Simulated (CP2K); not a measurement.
## MoTe$_{2}$: single-point calculation

- system: MoTe$_{2}$ (P-6m2, 3 atoms in the cell)
- method: with the settings of its input (CP2K 2026.2)

The structure derives from a Materials Project entry. The geometry comes from this level: r2scan-rvv10. It belongs to a series of runs on one base structure; here: ELECTRONIC_TEMPERATURE = 50.

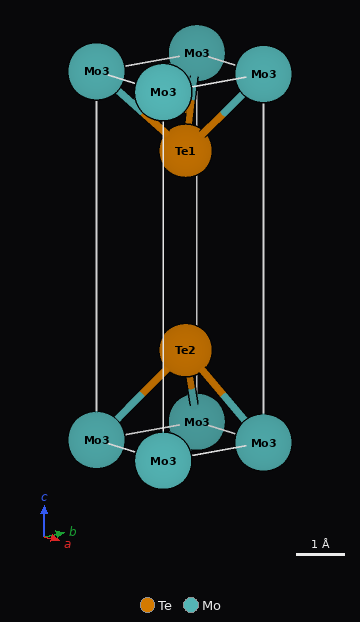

The input geometry (ball-and-stick view of the cell of the calculation, seen slightly off an axis; atoms are numbered from 1 in the order of the input). Near neighbours in the crystal (not all of them lie inside the picture): Te has 3 Mo at 2.72 Å; Mo has 6 Te at 2.72 Å.

Input file:
```
&GLOBAL
 PROJECT run
 RUN_TYPE ENERGY_FORCE
 PRINT_LEVEL LOW
&END GLOBAL
&FORCE_EVAL
 METHOD QS
 STRESS_TENSOR ANALYTICAL
 &DFT
  BASIS_SET_FILE_NAME BASIS_MOLOPT
  POTENTIAL_FILE_NAME GTH_POTENTIALS
  &QS
   EXTRAPOLATION USE_GUESS
  &END QS
  &MGRID
   CUTOFF 350
   REL_CUTOFF 50
  &END MGRID
  &XC
   &XC_FUNCTIONAL PBE
   &END XC_FUNCTIONAL
  &END XC
  &KPOINTS
   SCHEME MONKHORST-PACK 5 5 3
   SYMMETRY F
   FULL_GRID F
  &END KPOINTS
  &SCF
   ADDED_MOS 9
   EPS_SCF 1e-6
   MAX_SCF 80
   &DIAGONALIZATION
   &END DIAGONALIZATION
   &MIXING
    METHOD BROYDEN_MIXING
    ALPHA 0.3
   &END MIXING
   &SMEAR
    METHOD FERMI_DIRAC
    ELECTRONIC_TEMPERATURE [K] 50
   &END SMEAR
   &PRINT
    &ITERATION_INFO
    &END ITERATION_INFO
   &END PRINT
  &END SCF
  &PRINT
   &BAND_STRUCTURE
    FILE_NAME bands.bs
    ADDED_MOS 6
    &KPOINT_SET
     UNITS B_VECTOR
     SPECIAL_POINT 0.00000000 0.00000000 0.00000000
     NPOINTS 0
    &END KPOINT_SET
    &KPOINT_SET
     UNITS B_VECTOR
     SPECIAL_POINT 0.50000000 0.00000000 0.00000000
     NPOINTS 0
    &END KPOINT_SET
    &KPOINT_SET
     UNITS B_VECTOR
     SPECIAL_POINT 0.33333333 0.33333333 0.00000000
     NPOINTS 0
    &END KPOINT_SET
    &KPOINT_SET
     UNITS B_VECTOR
     SPECIAL_POINT 0.00000000 0.00000000 0.50000000
     NPOINTS 0
    &END KPOINT_SET
    &KPOINT_SET
     UNITS B_VECTOR
     SPECIAL_POINT 0.50000000 0.00000000 0.50000000
     NPOINTS 0
    &END KPOINT_SET
    &KPOINT_SET
     UNITS B_VECTOR
     SPECIAL_POINT 0.33333333 0.33333333 0.50000000
     NPOINTS 0
    &END KPOINT_SET
    &KPOINT_SET
     UNITS B_VECTOR
     SPECIAL_POINT 0.19270800 0.19270800 0.00000000
     NPOINTS 0
    &END KPOINT_SET
   &END BAND_STRUCTURE
  &END PRINT
 &END DFT
 &SUBSYS
  &CELL
   A 3.53712650 0.00000000 0.00000000
   B -1.76856325 3.06324141 0.00000000
   C 0.00000000 -0.00000000 7.82682504
  &END CELL
  &COORD
   SCALED
   Te 0.33333333 0.66666667 0.77051540
   Te 0.33333333 0.66666667 0.22948460
   Mo 0.00000000 -0.00000000 -0.00000000
  &END COORD
  &KIND Te
   BASIS_SET DZVP-MOLOPT-SR-GTH
   POTENTIAL GTH-PBE
  &END KIND
  &KIND Mo
   BASIS_SET DZVP-MOLOPT-SR-GTH
   POTENTIAL GTH-PBE
  &END KIND
 &END SUBSYS
 &PRINT
  &STRESS_TENSOR
  &END STRESS_TENSOR
  &FORCES
  &END FORCES
 &END PRINT
&END FORCE_EVAL
```

Command:
```bash
cp2k.psmp -i run.inp
```

Output:
```
o3mag9

 CP2K| version string:                                       CP2K version 2026.2
 CP2K|            td4 dftd4_v4_2 s_dftd3 mctc-lib tblite sirius libvori libbqb l
 CP2K|            libvdwxc hdf5 trexio greenx
 CP2K| Input file name                                                   run.inp

 GLOBAL| Force Environment number                                              1
 GLOBAL| Cholesky decomposition library                                ScaLAPACK
 GLOBAL| Direct generalized diagonalization requested                          F
 GLOBAL| Matrix multiplication library                                 ScaLAPACK

 GENERATE|  Preliminary Number of Bonds generated:                             0
 GENERATE|  Achieved consistency in connectivity generation.

 *******************************************************************************
 *******************************************************************************
 **                                                                           **
 **     #####                         ##              ##                      **
 **    ##   ##            ##          ##              ##                      **
 **   ##     ##                       ##            ######                    **
 **   ##     ##  ##   ##  ##   #####  ##  ##   ####   ##    #####    #####    **
 **   ##     ##  ##   ##  ##  ##      ## ##   ##      ##   ##   ##  ##   ##   **
 **   ##  ## ##  ##   ##  ##  ##      ####     ###    ##   ######   ######    **
 **    ##  ###   ##   ##  ##  ##      ## ##      ##   ##   ##       ##        **
 **     #######   #####   ##   #####  ##  ##  ####    ##    #####   ##        **
 **           ##                                                    ##        **
 **                                                                           **
 **                                                ... make the atoms dance   **
 **                                                                           **
 **                      J. Chem. Phys. 152, 194103 (2020)                    **
 **                                                                           **
 *******************************************************************************

 TOTAL NUMBERS AND MAXIMUM NUMBERS

  Total number of            - Atomic kinds:                                   2
                             - Atoms:                                          3
                             - Shell sets:                                     3
                             - Shells:                                        18
                             - Primitive Cartesian functions:                 17
                             - Cartesian basis functions:                     59
                             - Spherical basis functions:                     52

  Maximum angular momentum of- Orbital basis functions:                        3
                             - Local part of the GTH pseudopotential:          2
                             - Non-local part of the GTH pseudopotential:      4

 SCF PARAMETERS         Density guess:                                    ATOMIC
                        --------------------------------------------------------
                        max_scf:                                              80
                        max_scf_history:                                       0
                        max_diis:                                              4
                        --------------------------------------------------------
                        eps_scf:                                        1.00E-06
                        eps_scf_history:                                0.00E+00
                        eps_diis:                                       1.00E-01
                        eps_eigval:                                     1.00E-05
                        --------------------------------------------------------
                        level_shift [a.u.]:                             0.000000
                        added MOs                                         9    0
                        --------------------------------------------------------
                        Mixing method:                            BROYDEN_MIXING
                                                charge density mixing in g-space
                        --------------------------------------------------------
                        Smear method:                                FERMI_DIRAC
                        Electronic temperature [K]:                         50.0
                        Electronic temperature [a.u.]:                  1.58E-04
                        Accuracy threshold:                             1.00E-10
                        --------------------------------------------------------
                        No outer SCF

 Extrapolation method: initial_guess

 Number of electrons:                                                         26
 Number of occupied orbitals:                                                 13
 Number of molecular orbitals:                                                22

 Number of orbital functions:                                                 52
 Number of independent orbital functions:                                     52

 SCF WAVEFUNCTION OPTIMIZATION

  ------------------------------------------------------------------------------
     1 NoMix/Diag. 0.30E+00    0.9     0.84988502       -84.9326918842 -8.49E+01
     2 Broy./Diag. 0.30E+00    1.4     0.24738391       -86.2585349031 -1.33E+00
     3 Broy./Diag. 0.30E+00    1.3     0.08540087       -84.3534520867  1.91E+00
     4 Broy./Diag. 0.30E+00    1.3     0.02647174       -84.6826534483 -3.29E-01
     5 Broy./Diag. 0.30E+00    1.3     0.01500849       -84.4853033923  1.97E-01
     6 Broy./Diag. 0.30E+00    1.3     0.00606547       -84.6076071266 -1.22E-01
     7 Broy./Diag. 0.30E+00    1.3     0.00089236       -84.5668166237  4.08E-02
     8 Broy./Diag. 0.30E+00    1.3     0.00056258       -84.5772992998 -1.05E-02
     9 Broy./Diag. 0.30E+00    1.3     0.00004399       -84.5789494667 -1.65E-03
    10 Broy./Diag. 0.30E+00    1.3     0.00009205       -84.5789018534  4.76E-05
    11 Broy./Diag. 0.30E+00    1.2     0.00001385       -84.5788016950  1.00E-04
    12 Broy./Diag. 0.30E+00    1.3     0.00000430       -84.5787534200  4.83E-05
    13 Broy./Diag. 0.30E+00    1.3     0.00000400       -84.5787336859  1.97E-05
    14 Broy./Diag. 0.30E+00    1.3     0.00000145       -84.5787484440 -1.48E-05
    15 Broy./Diag. 0.30E+00    1.3     0.00000036       -84.5787420019  6.44E-06

  *** SCF run converged in    15 steps ***

  Electronic density on regular grids:        -26.0000000000        0.0000000000
  Core density on regular grids:               25.9999999960       -0.0000000040
  Total charge density on r-space grids:       -0.0000000040
  Total charge density g-space grids:          -0.0000000040

  Overlap energy of the core charge distribution:               0.00000000008032
  Self energy of the core charge distribution:               -163.90591622339872
  Core Hamiltonian energy:                                     36.30620664889931
  Hartree energy:                                              54.59357121690858
  Exchange-correlation energy:                                -11.57260364434366
  Electronic entropic energy:                                  -0.00000000000000
  Fermi energy:                                                 0.25621271467419

  Total energy:                                               -84.57874200185417
  Total energy (extrapolated to T->0):                        -84.57874200185417

 KPOINTS| Band Structure Calculation
 KPOINTS| Number of k-point sets                                               7
 KPOINTS| Number of added MOs/bands                                            6
 KPOINTS| Number of k-points in set    1                                       1
 KPOINTS| In units of b-vector [2pi/Bohr]
 KPOINTS| Special point     1 not specifi     0.000000     0.000000     0.000000
 KPOINTS| Time for k-point line                                            0.006
 KPOINTS| Number of k-points in set    2                                       1
 KPOINTS| In units of b-vector [2pi/Bohr]
 KPOINTS| Special point     1 not specifi     0.500000     0.000000     0.000000
 KPOINTS| Time for k-point line                                            0.005
 KPOINTS| Number of k-points in set    3                                       1
 KPOINTS| In units of b-vector [2pi/Bohr]
 KPOINTS| Special point     1 not specifi     0.333333     0.333333     0.000000
 KPOINTS| Time for k-point line                                            0.005
 KPOINTS| Number of k-points in set    4                                       1
 KPOINTS| In units of b-vector [2pi/Bohr]
 KPOINTS| Special point     1 not specifi     0.000000     0.000000     0.500000
 KPOINTS| Time for k-point line                                            0.004
 KPOINTS| Number of k-points in set    5                                       1
 KPOINTS| In units of b-vector [2pi/Bohr]
 KPOINTS| Special point     1 not specifi     0.500000     0.000000     0.500000
 KPOINTS| Time for k-point line                                            0.004
 KPOINTS| Number of k-points in set    6                                       1
 KPOINTS| In units of b-vector [2pi/Bohr]
 KPOINTS| Special point     1 not specifi     0.333333     0.333333     0.500000
 KPOINTS| Time for k-point line                                            0.004
 KPOINTS| Number of k-points in set    7                                       1
 KPOINTS| In units of b-vector [2pi/Bohr]
 KPOINTS| Special point     1 not specifi     0.192708     0.192708     0.000000
 KPOINTS| Time for k-point line                                            0.004

 ENERGY| Total FORCE_EVAL ( QS ) energy [hartree]            -84.578744433989186

 FORCES| Atomic forces [hartree/bohr]
 FORCES|   Atom     x               y               z               |f|
 FORCES|      1 -2.06276946E-08  1.62450837E-08 -8.20566329E-03   8.20566329E-03
 FORCES|      2 -2.06276053E-08  3.55946157E-09  8.20566333E-03   8.20566333E-03
 FORCES|      3 -2.13337326E-08  1.63320298E-08 -3.89000021E-11   2.68675428E-08
 FORCES| Sum    -6.25890325E-08  3.61365750E-08  7.63799355E-12
 FORCES| Total atomic force                                       7.22719801E-08

 STRESS| Analytical stress tensor [bar]
 STRESS|                        x                   y                   z
 STRESS|      x        3.43779365346E+04   6.98848316970E-01  -1.88493557634E-07
 STRESS|      y        6.98848316970E-01   3.43787890536E+04   4.76253871383E-02
 STRESS|      z       -1.88493557634E-07   4.76253871383E-02   3.89688060458E+04
 STRESS| 1/3 Trace                                             3.59085105447E+04
 STRESS| Determinant                                           4.60561340258E+13

 STRESS| Eigenvectors and eigenvalues of the analytical stress tensor [bar]
 STRESS|                        1                   2                   3
 STRESS| Eigenvalues   3.43775442061E+04   3.43791813816E+04   3.89688060463E+04
 STRESS|      x           0.871987786696      0.489527629304      0.000000001538
 STRESS|      y          -0.489527629278      0.871987786649      0.000010375863
 STRESS|      z           0.000005077930     -0.000009048379      0.999999999946
```

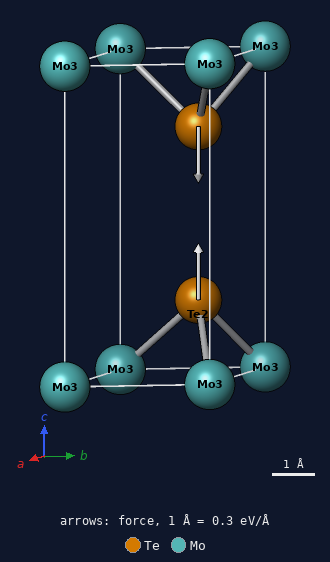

Forces on the atoms as white arrows (ball-and-stick view of the cell of the calculation, seen at an oblique angle; atoms are numbered from 1 in the order of the input). The largest act on Te1, Te2 (0.42 eV/Å). The geometry is not a stationary point of this energy.

Summary:

- outcome: converged
- space group (tolerance 0.01 Å): P-6m2 (187)
- electrons treated: 26
- free energy: −2301.5049 eV
- band gap: 1.03 eV
- pressure: 3.59 GPa
- largest force (length of the vector): 0.422 eV/Å
- hardware: 2 threads of AMD EPYC (Zen 3), 24 GiB of memory available, shared host
- wall time: 24 s (CPU time 47 s)
- peak memory: 0.32 GiB

Notes:

Settings noted for this run: ELECTRONIC_TEMPERATURE = 50.
